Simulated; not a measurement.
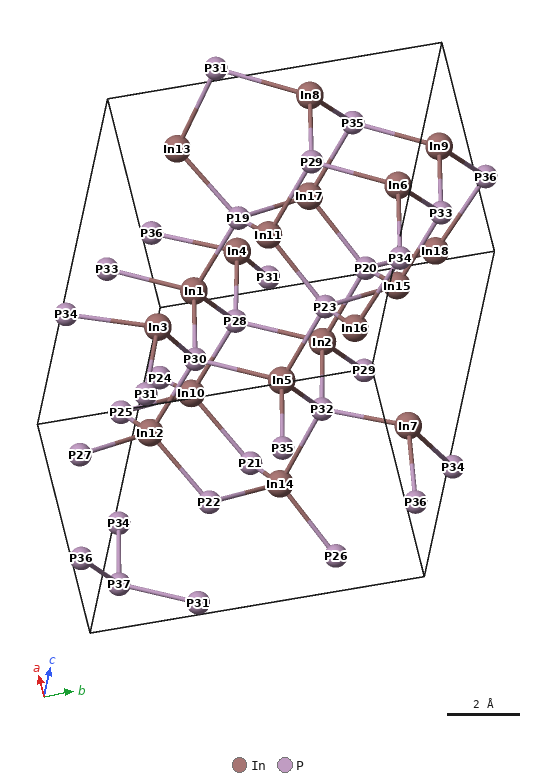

The starting structure (ball-and-stick view of the cell of the calculation, seen at an oblique angle; atoms are numbered from 1 in the order of the input). An atom can appear more than once, as a periodic image.

**Run report: In₁₈P₁₉ (charge +2), geometry relaxation (part 1 of 3)**

System: In₁₈P₁₉ (defect cell, 37 atoms in the cell, total charge +2).
Method: DFT PBE, scalar-relativistic, plane waves, PAW, spin-polarised.

The structure derives from a Materials Project entry. It belongs to a series of runs on one base structure; here: P interstitial, charge +2, atoms relaxed at the host's cell. Figures and captions count atoms from 1; the log counts them from 0 in places.

## Output
```
Engine: dft, aarch64-unknown-linux-gnu
Pseudopotentials: kind: paw
Pseudopotential: In, paw, valence charge 13, recommended cutoff 420 eV (normal), In.paw
Pseudopotential: P, paw, valence charge 5, recommended cutoff 420 eV (normal), P.paw
Functional definition: PBE
  parameter kappa = 0.804
  parameter beta = 0.06672455060314922
  exchange = pbe_x(kappa = kappa, mu = beta*pi^2/3)
  correlation = pbe_c(beta = beta)
Crystal: 37 atoms, lattice volume = 952.216 Å³
Basis set: ecut = 420 eV, 18581 PW (Γ), exchange–correlation on 144×144×144 points (8 copies of the dense FFT grid, shifted against one another)
Bands: 201, of which v1, the nominal top of the filled ones, is band 164 counted from 1 (163 counted from 0)
Symmetry: 1 space group operations
Space group: P1 (ITA 1), of the structure as read, at distance tolerance 9.8e-5 Å
Magnetic group: BNS 1.1 (UNI 1), of the structure as read, at distance tolerance 9.8e-5 Å
k-points: 4 of 8 (time reversal used)
Non-local potential: In, projectors of the file, l = 0: 2, l = 1: 2, l = 2: 2, l = 3: 2
Non-local potential: P, projectors of the file, l = 0: 2, l = 1: 2, l = 2: 2
PAW form: soft (Blöchl's): semilocal exchange-correlation on the pseudo side does not see the compensation charge
PAW one-centre angular grid: In, 590 points (default); XC on 64 Gauss nodes
PAW one-centre angular grid: P, 110 points (default); XC on 64 Gauss nodes
Initial density: superposition of atomic densities (chi_scale 0.1, normalization cell)
Starting moments: Σ|m| = 1 μB on 10 of 37 sites
Initial wavefunctions: pseudopotential atomic-orbital guess
Functional: x = pbe(κ = 0.804, μ = 0.2195149727645171), c = pbe(β = 0.06672455060314922)
SCF iter   1: F=—  HF=-115144.975541 eV  |F-HF|=—  |Δ(HF+E_count)|=         —  Δρ=1.99e-2 (↑1.93e-2 ↓1.99e-2)  dr2=2.20e1  dr2_m=2.39e-2  M=0.500 μB ∫|m|=0.528 μB  β_m=0.30  ethr=3.10e-3  ⟨swp⟩=7.0  Hψ=6197  notcnv=0  defer=119
preconditioner: auto → Resta (q_TF=auto, 2.283 Å⁻¹)  ε∞=3.9  [insulator: Δε(μ)=0.018 eV  Ē_g=12.857 eV  σ=0.010 eV  W_gap=0.79  n_scr=196 (ndim 8)  ℏωp=21.8 eV  f_vac=0.000  D(μ)=16.10/eV (n_scr^D=92)  ε∞_Penn≈3.9]
spin=Collinear: Resta preconditioning applied to the charge; magnetization (m = ρ↑ − ρ↓) channel mixes plain (no charge-response kernel on spin).
SCF iter   2: F=—  HF=-115141.134023 eV  |F-HF|=—  |Δ(HF+E_count)|=    3.84e0  Δρ=1.37e-2 (↑1.33e-2 ↓1.37e-2)  dr2=9.30e0  dr2_m=1.21e-2  M=0.500 μB ∫|m|=0.521 μB  β_m=0.30  ethr=3.10e-3  ⟨swp⟩=2.4  Hψ=1954  notcnv=0  defer=264
SCF iter   3: F=—  HF=-115138.955467 eV  |F-HF|=—  |Δ(HF+E_count)|=    2.18e0  Δρ=4.46e-3 (↑4.32e-3 ↓4.46e-3)  dr2=6.82e-1  dr2_m=6.11e-3  M=0.500 μB ∫|m|=0.518 μB  β_m=0.30  ethr=2.84e-3  ⟨swp⟩=3.0  Hψ=1987  notcnv=0  defer=264
SCF iter   4: F=—  HF=-115138.937585 eV  |F-HF|=—  |Δ(HF+E_count)|=   1.79e-2  Δρ=1.38e-3 (↑1.38e-3 ↓1.23e-3)  dr2=7.63e-2  dr2_m=3.24e-3  M=0.500 μB ∫|m|=0.518 μB  β_m=0.30  ethr=2.08e-4  ⟨swp⟩=4.0  Hψ=3294  notcnv=0  defer=264
SCF iter   5: F=—  HF=-115138.956483 eV  |F-HF|=—  |Δ(HF+E_count)|=   1.89e-2  Δρ=1.06e-3 (↑1.06e-3 ↓9.02e-4)  dr2=2.81e-2  dr2_m=1.72e-3  M=0.500 μB ∫|m|=0.520 μB  β_m=0.30  ethr=2.33e-5  ⟨swp⟩=3.0  Hψ=1712  notcnv=0  defer=264
SCF iter   6: F=—  HF=-115138.978172 eV  |F-HF|=—  |Δ(HF+E_count)|=   2.17e-2  Δρ=4.93e-4 (↑4.93e-4 ↓4.79e-4)  dr2=5.25e-3  dr2_m=9.28e-4  M=0.500 μB ∫|m|=0.521 μB  β_m=0.30  ethr=8.58e-6  ⟨swp⟩=4.4  Hψ=2512  notcnv=0  defer=264
SCF iter   7: F=—  HF=-115138.985155 eV  |F-HF|=—  |Δ(HF+E_count)|=   6.98e-3  Δρ=3.05e-4 (↑2.62e-4 ↓3.05e-4)  dr2=1.01e-3  dr2_m=5.03e-4  M=0.500 μB ∫|m|=0.523 μB  β_m=0.30  ethr=1.61e-6  ⟨swp⟩=3.0  Hψ=3201  notcnv=0  defer=264
Mixer restart at iter 7: flushing history
spin-set hold released at iteration 7 (site moments contracting): the magnetisation degrees of freedom join the quasi-Newton model from the next iteration; the mixer history was flushed
SCF iter   8: F=—  HF=-115138.985630 eV  |F-HF|=—  |Δ(HF+E_count)|=   4.75e-4  Δρ=2.17e-4 (↑1.95e-4 ↓2.17e-4)  dr2=4.52e-4  dr2_m=2.77e-4  M=0.500 μB ∫|m|=0.525 μB  β_m=0.61  ethr=3.09e-7  ⟨swp⟩=2.5  Hψ=2709  notcnv=0  defer=264
SCF iter   9: F=—  HF=-115138.986676 eV  |F-HF|=—  |Δ(HF+E_count)|=   1.05e-3  Δρ=4.83e-5 (↑4.83e-5 ↓4.74e-5)  dr2=4.81e-5  dr2_m=1.29e-5  M=0.500 μB ∫|m|=0.531 μB  β_m=0.77  ethr=1.38e-7  ⟨swp⟩=2.5  Hψ=2692  notcnv=0  defer=264
SCF iter  10: F=—  HF=-115138.986857 eV  |F-HF|=—  |Δ(HF+E_count)|=   1.81e-4  Δρ=1.14e-5 (↑1.14e-5 ↓1.08e-5)  dr2=7.03e-6  dr2_m=4.28e-7  M=0.500 μB ∫|m|=0.534 μB  β_m=0.88  ethr=4.78e-9  ⟨swp⟩=23.6  Hψ=19582  notcnv=0
SCF iter  11: F=-115138.986874 eV  HF=-115138.986874 eV  |F-HF|=4.36e-7  |Δ(HF+E_count)|=   1.69e-5  Δρ=4.38e-6 (↑4.38e-6 ↓4.23e-6)  dr2=2.13e-6  dr2_m=1.68e-8  M=0.500 μB ∫|m|=0.535 μB  ethr=2.15e-9  ⟨swp⟩=14.4  Hψ=13070  notcnv=0
SCF 1 converged in 11 iterations: F = -115138.986874 eV  dr2 = 2.13e-6
  greatest PAW one-centre occupation: 0.982 electrons in one spin orbital (limit 2), on the In atom at site 6 (counted from 0), in its partial waves of l = 2
relax step   1: F+E_penalty+E_count = -115138.98687356 eV  Δ(F+E_penalty+E_count) = +0.000e0 eV  max|allowed force component| = 5.759e-1 eV/Å  Δτ_max = 0.0000 Å  (11 SCF iters, dr2 threshold 1.56e-5 eV, accepted)
Initial density: handed on by an earlier stage of this run
Starting moments: Σ|m| = 1 μB on 10 of 37 sites; this step starts from the density that it was given
Initial wavefunctions: those handed on with the density
iter 1 solved again at ethr=3.97e-5 eV; its pass at ethr=3.10e-3 eV (dr2=1.30e-1 eV) is discarded
SCF iter   1: F=—  HF=-115139.087943 eV  |F-HF|=—  |Δ(HF+E_count)|=         —  Δρ=2.30e-3 (↑2.15e-3 ↓2.30e-3)  dr2=1.31e-1  dr2_m=5.82e-4  M=0.500 μB ∫|m|=0.536 μB  β_m=0.30  ethr=3.97e-5  ⟨swp⟩=3.0  Hψ=6035  notcnv=0  defer=263
preconditioner: auto → Resta (q_TF=auto, 2.283 Å⁻¹)  ε∞=3.8  [insulator: Δε(μ)=0.016 eV  Ē_g=13.006 eV  σ=0.010 eV  W_gap=0.75  n_scr=196 (ndim 8)  ℏωp=21.8 eV  f_vac=0.035  D(μ)=17.51/eV (n_scr^D=94)  ε∞_Penn≈3.8]
spin=Collinear: Resta preconditioning applied to the charge; magnetization (m = ρ↑ − ρ↓) channel mixes plain (no charge-response kernel on spin).
SCF iter   2: F=—  HF=-115139.064228 eV  |F-HF|=—  |Δ(HF+E_count)|=   2.37e-2  Δρ=1.56e-3 (↑1.46e-3 ↓1.56e-3)  dr2=5.82e-2  dr2_m=3.21e-4  M=0.500 μB ∫|m|=0.536 μB  β_m=0.59  ethr=3.97e-5  ⟨swp⟩=2.0  Hψ=1393  notcnv=0  defer=263
SCF iter   3: F=—  HF=-115139.048652 eV  |F-HF|=—  |Δ(HF+E_count)|=   1.56e-2  Δρ=2.57e-4 (↑2.57e-4 ↓2.52e-4)  dr2=3.63e-3  dr2_m=2.46e-5  M=0.500 μB ∫|m|=0.537 μB  β_m=0.70  ethr=1.78e-5  ⟨swp⟩=3.6  Hψ=2680  notcnv=0  defer=263
SCF iter   4: F=—  HF=-115139.049005 eV  |F-HF|=—  |Δ(HF+E_count)|=   3.53e-4  Δρ=8.06e-5 (↑7.05e-5 ↓8.06e-5)  dr2=5.35e-4  dr2_m=2.78e-6  M=0.500 μB ∫|m|=0.538 μB  β_m=0.71  ethr=1.11e-6  ⟨swp⟩=2.5  Hψ=2161  notcnv=0  defer=263
SCF iter   5: F=—  HF=-115139.049050 eV  |F-HF|=—  |Δ(HF+E_count)|=   4.43e-5  Δρ=3.14e-5 (↑3.14e-5 ↓2.98e-5)  dr2=4.53e-5  dr2_m=6.34e-7  M=0.500 μB ∫|m|=0.538 μB  β_m=0.85  ethr=1.64e-7  ⟨swp⟩=2.2  Hψ=1936  notcnv=0  defer=263
SCF iter   6: F=-115139.049091 eV  HF=-115139.049091 eV  |F-HF|=6.12e-7  |Δ(HF+E_count)|=   4.17e-5  Δρ=1.00e-5 (↑9.59e-6 ↓1.00e-5)  dr2=8.84e-6  dr2_m=2.63e-8  M=0.500 μB ∫|m|=0.538 μB  ethr=6.34e-9  ⟨swp⟩=21.5  Hψ=16837  notcnv=0
SCF 2 converged in 6 iterations: F = -115139.049091 eV  dr2 = 8.84e-6
[... from here on the iterations of each SCF are left out, up to the last one ...]
relax step   2: F+E_penalty+E_count = -115139.04909076 eV  Δ(F+E_penalty+E_count) = -6.222e-2 eV  max|allowed force component| = 3.544e-1 eV/Å  Δτ_max = 0.1219 Å  (6 SCF iters, dr2 threshold 2.07e-5 eV, accepted)
preconditioner: auto → Resta (q_TF=auto, 2.283 Å⁻¹)  ε∞=3.8  [insulator: Δε(μ)=0.021 eV  Ē_g=13.016 eV  σ=0.010 eV  W_gap=0.85  n_scr=196 (ndim 8)  ℏωp=21.8 eV  f_vac=0.036  D(μ)=11.83/eV (n_scr^D=50)  ε∞_Penn≈3.8]
spin=Collinear: Resta preconditioning applied to the charge; magnetization (m = ρ↑ − ρ↓) channel mixes plain (no charge-response kernel on spin).
SCF 3 converged in 6 iterations: F = -115139.098704 eV  dr2 = 2.05e-6
  Residual-converged pass: ⟨swp⟩=1.0  Hψ=1640  notcnv=0  max |occ|·‖R‖ = 7.1e-9 eV (tolerance 1.0e-8 eV)  dr2=2.05e-6  dr2_m=2.68e-9  dr2_onsite=3.17e-8  max |Δocc| = 1.2e-10
relax step   3: F+E_penalty+E_count = -115139.09870395 eV  Δ(F+E_penalty+E_count) = -4.961e-2 eV  max|allowed force component| = 5.874e-2 eV/Å  Δτ_max = 0.0363 Å  (6 SCF iters, dr2 threshold 7.85e-6 eV, accepted)
preconditioner: auto → Resta (q_TF=auto, 2.283 Å⁻¹)  ε∞=3.8  [insulator: Δε(μ)=0.019 eV  Ē_g=13.009 eV  σ=0.010 eV  W_gap=0.82  n_scr=196 (ndim 8)  ℏωp=21.8 eV  f_vac=0.036  D(μ)=14.60/eV (n_scr^D=80)  ε∞_Penn≈3.8]
spin=Collinear: Resta preconditioning applied to the charge; magnetization (m = ρ↑ − ρ↓) channel mixes plain (no charge-response kernel on spin).
SCF 4 converged in 7 iterations: F = -115139.101451 eV  dr2 = 5.84e-9
relax step   4: F+E_penalty+E_count = -115139.10145121 eV  Δ(F+E_penalty+E_count) = -2.747e-3 eV  max|allowed force component| = 3.028e-2 eV/Å  Δτ_max = 0.0142 Å  (7 SCF iters, accepted)
preconditioner: auto → Resta (q_TF=auto, 2.283 Å⁻¹)  ε∞=3.8  [insulator: Δε(μ)=0.021 eV  Ē_g=13.008 eV  σ=0.010 eV  W_gap=0.86  n_scr=196 (ndim 8)  ℏωp=21.8 eV  f_vac=0.036  D(μ)=12.08/eV (n_scr^D=50)  ε∞_Penn≈3.8]
spin=Collinear: Resta preconditioning applied to the charge; magnetization (m = ρ↑ − ρ↓) channel mixes plain (no charge-response kernel on spin).
SCF 5 converged in 8 iterations: F = -115139.102421 eV  dr2 = 2.46e-9
relax step   5: F+E_penalty+E_count = -115139.10242079 eV  Δ(F+E_penalty+E_count) = -9.696e-4 eV  max|allowed force component| = 3.446e-2 eV/Å  Δτ_max = 0.0199 Å  (8 SCF iters, accepted)
SCF iter   1: F=—  HF=-115139.102480 eV  |F-HF|=—  |Δ(HF+E_count)|=         —  Δρ=1.46e-4 (↑1.30e-4 ↓1.46e-4)  dr2=1.25e-3  dr2_m=3.74e-6  M=0.500 μB ∫|m|=0.538 μB  β_m=0.30  ethr=3.27e-6  ⟨swp⟩=4.0  Hψ=3663  notcnv=0  defer=261
preconditioner: auto → Resta (q_TF=auto, 2.283 Å⁻¹)  ε∞=3.8  [insulator: Δε(μ)=0.021 eV  Ē_g=13.008 eV  σ=0.010 eV  W_gap=0.85  n_scr=196 (ndim 8)  ℏωp=21.8 eV  f_vac=0.036  D(μ)=13.70/eV (n_scr^D=62)  ε∞_Penn≈3.8]
spin=Collinear: Resta preconditioning applied to the charge; magnetization (m = ρ↑ − ρ↓) channel mixes plain (no charge-response kernel on spin).
SCF iter   2: F=—  HF=-115139.102298 eV  |F-HF|=—  |Δ(HF+E_count)|=   1.82e-4  Δρ=9.72e-5 (↑8.68e-5 ↓9.72e-5)  dr2=3.65e-4  dr2_m=1.95e-6  M=0.500 μB ∫|m|=0.538 μB  β_m=0.49  ethr=3.82e-7  ⟨swp⟩=2.0  Hψ=2131  notcnv=0  defer=261
SCF iter   3: F=—  HF=-115139.102227 eV  |F-HF|=—  |Δ(HF+E_count)|=   7.09e-5  Δρ=3.09e-5 (↑2.85e-5 ↓3.09e-5)  dr2=2.61e-5  dr2_m=3.30e-7  M=0.500 μB ∫|m|=0.538 μB  β_m=0.64  ethr=1.12e-7  ⟨swp⟩=2.0  Hψ=1936  notcnv=0  defer=261
SCF iter   4: F=—  HF=-115139.102755 eV  |F-HF|=—  |Δ(HF+E_count)|=   5.28e-4  Δρ=5.60e-6 (↑5.60e-6 ↓5.46e-6)  dr2=1.48e-6  dr2_m=3.65e-8  M=0.500 μB ∫|m|=0.538 μB  β_m=0.70  ethr=7.99e-9  ⟨swp⟩=2.5  Hψ=1946  notcnv=0  defer=261
SCF iter   5: F=—  HF=-115139.102755 eV  |F-HF|=—  |Δ(HF+E_count)|=   2.86e-7  Δρ=2.18e-6 (↑2.18e-6 ↓2.02e-6)  dr2=3.78e-7  dr2_m=5.61e-9  M=0.500 μB ∫|m|=0.538 μB  β_m=0.70  ethr=4.54e-10  ⟨swp⟩=2.0  Hψ=1936  notcnv=0  defer=261
iter 6 did not close the SCF: its close was put off for a magnetic moment that had not settled (scf_convergence_deferred on its scf_iter line)
SCF iter   6: F=-115139.102755 eV  HF=-115139.102755 eV  |F-HF|=2.27e-8  |Δ(HF+E_count)|=   3.96e-8  Δρ=1.02e-6 (↑1.02e-6 ↓8.55e-7)  dr2=3.54e-8  dr2_m=1.84e-9  M=0.500 μB ∫|m|=0.538 μB  β_m=0.84  ethr=3.06e-11  ⟨swp⟩=18.2  Hψ=12055  notcnv=0
SCF iter   7: F=-115139.102755 eV  HF=-115139.102755 eV  |F-HF|=7.86e-10  |Δ(HF+E_count)|=   3.45e-8  Δρ=2.93e-7 (↑2.93e-7 ↓2.60e-7)  dr2=4.41e-9  dr2_m=1.60e-10  M=0.500 μB ∫|m|=0.538 μB  ethr=1.08e-11  ⟨swp⟩=7.0  Hψ=9210  notcnv=0
SCF 6 converged in 7 iterations: F = -115139.102755 eV  dr2 = 4.41e-9
relax step   6: F+E_penalty+E_count = -115139.10275508 eV  Δ(F+E_penalty+E_count) = -3.343e-4 eV  max|allowed force component| = 1.877e-2 eV/Å  Δτ_max = 0.0121 Å  (7 SCF iters, accepted)
```

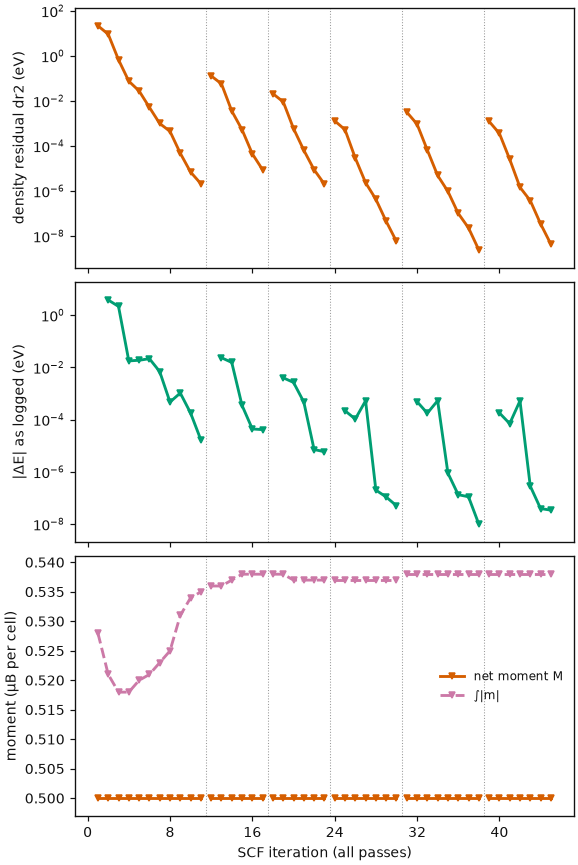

Convergence of the self-consistent field: density residual dr2, size of the energy change and magnetic moment against the SCF iteration. The dotted lines part the SCF passes of the relaxation: geometry steps, rejected trials and re-solves on a re-selected basis. The 6 passes take 6 to 11 iterations each, 45 in all. The net moment stays at 0.5 μB per cell.

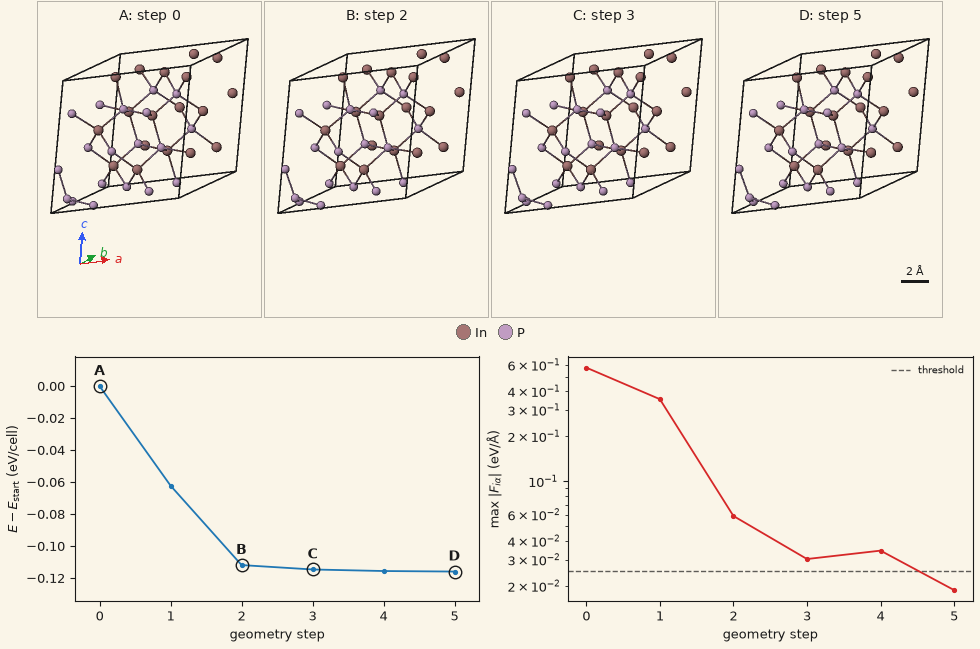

Frames of the relaxation (ball-and-stick view of the cell of the calculation, seen slightly off an axis) above the curves, on which the letters mark them (the first geometry is step 0 here and step 1 in the log).

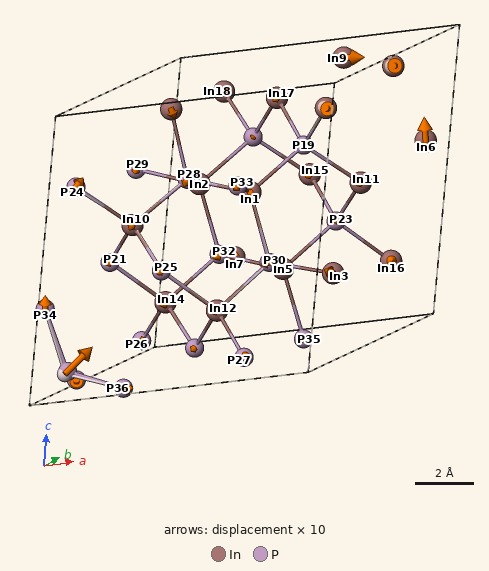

Start (faint) and end (solid) with the displacements as orange arrows, magnified 10 times (ball-and-stick view of the cell of the calculation, seen slightly off an axis). The energy falls by 0.116 eV per cell of the calculation in 5 geometry steps. The largest force component goes from 0.58 to 0.019 eV/Å. P37 moves most: 0.14 Å. By element the largest moves are P 0.14 Å, In 0.09 Å. The cell stays as it was. Among the contacts that change: In13–P37 3.030 → 3.154 Å, In18–P37 3.052 → 3.155 Å, In16–P37 3.065 → 3.155 Å, In7–P37 3.161 → 3.102 Å. Among the angles that change: In6–P33–In9 110.2° → 105.4°, In6–P29–In8 110.2° → 105.8°, In13–P31–P37 74.0° → 77.8°. (Atoms are counted from 1 in the order of the input.)

```
SCF converged after 7 iterations
Magnetization: 0.5000 μB (163.7500 up, 163.2500 down)
Absolute magnetization: 0.5384 μB (∫|ρ↑−ρ↓|, with the PAW one-centre terms)
Spin contamination: 0.0010 ħ² per cell (⟨S²⟩ above its minimum at these occupations)
Per-site moments (μB) at R_I (Å): [(0.00014882619053318248, 1.0565676210915216), (0.0002681430331638716, 1.056198386504667), (0.0034295074295980672, 1.0403129979499812), (0.0034393201546058234, 1.0403198666312337), (0.00026780791914923964, 1.0562781637316874), (0.012535209385165664, 1.0563705354655528), (0.002744520803383696, 1.0403763271252129), (0.014456853247362596, 1.0579741384151569), (0.012591581602719918, 1.0564978528976225), (-5.3962284408791625e-5, 1.054677835093373), (0.0002850266546202756, 1.0559745751201153), (-5.269625520205709e-5, 1.054574686645502), (0.0006034809412247893, 1.0502014817167744), (6.145932795720608e-5, 1.0541104009985025), (0.00023796606902798427, 1.055731870310615), (0.0012899294310279854, 1.050269252475514), (0.0002858076609558583, 1.0559595075362913), (0.0012918340181599197, 1.0501883711311464), (0.0013018456147851898, 1.0502014817167744), (0.0020436490324863554, 1.0501883711311464), (0.00602753048616011, 1.0446389673628698), (0.006038627917806135, 1.044604181668519), (0.002046238998298871, 1.050269252475514), (0.00466791897994871, 1.054677835093373), (0.0038834556685815925, 1.0451424508492555), (0.003768784991182672, 1.0541104009985025), (0.004681504566785134, 1.054574686645502), (0.00485705692544761, 1.0403198666312337), (0.004747221775376082, 1.0580668074811446), (0.004841914567324863, 1.0403129979499812), (0.012967825098125595, 0.9694684304971412), (0.0022343683028194384, 1.0403763271252129), (0.003326685149579757, 1.0600838296336201), (0.01307257120100282, 0.9688907249504166), (0.0047650123720836485, 1.0581330320665623), (0.013056405343142155, 0.9685784931524359), (0.0920508879094527, 0.9685784931524359)]
Free energy (F): -115139.102755 eV
Harris-Foulkes:  -115139.102755 eV  (|F-HF|=7.86e-10)
Internal energy: -115139.102072 eV  (E = F + TS)
E sigma→0 (E₀):  -115139.102413 eV
Entropy (-TS):   -0.000683 eV (-0.018 meV/atom)
Fermi energy:    7.111704 eV
--- Per-component energies (eV) ---
  E_band       = -1040.833838
  E_kinetic    = 5672.620149
  E_local      = -25630.647725  (includes V_loc(G=0)·N_el)
  E_nonlocal   = 7252.665071
  E_hartree    = 10096.660798
  E_xc         = -5013.950117
  E_vxc        = -2903.792632  (∫ρ·V_xc dr)
  E_paw        = -85619.149380  (= ΣΔE_a)
  E_vpaw       = -5625.000675  (= ΣTr[D̂ρ^β])
  E_aug_tail   = 0.000522  (compensation charges beyond the density's cutoff)
  E_ewald      = -21897.301391
  E_smearing   = -0.000683  (= −TS)
  E_closure    = -0.000000  (closes the sum)
  E_deformation_potential = 25.369729  (in the stress; not in F)
  Σ components = -115139.102755   (vs F -115139.102755, Δ=0.00e0)
```

Run time: the PBE relaxation behind this (37 atoms in its input) needed 11 min on 4 threads of Arm Neoverse V1, with a peak memory of 3.9 GiB. Command: `dft run input.yaml --threads 4 --pin off --max-ram 10240MiB --backend cpu --events-out ev --progress --plain --runs-dir out`. The machine was shared with other jobs. The program was a development build.
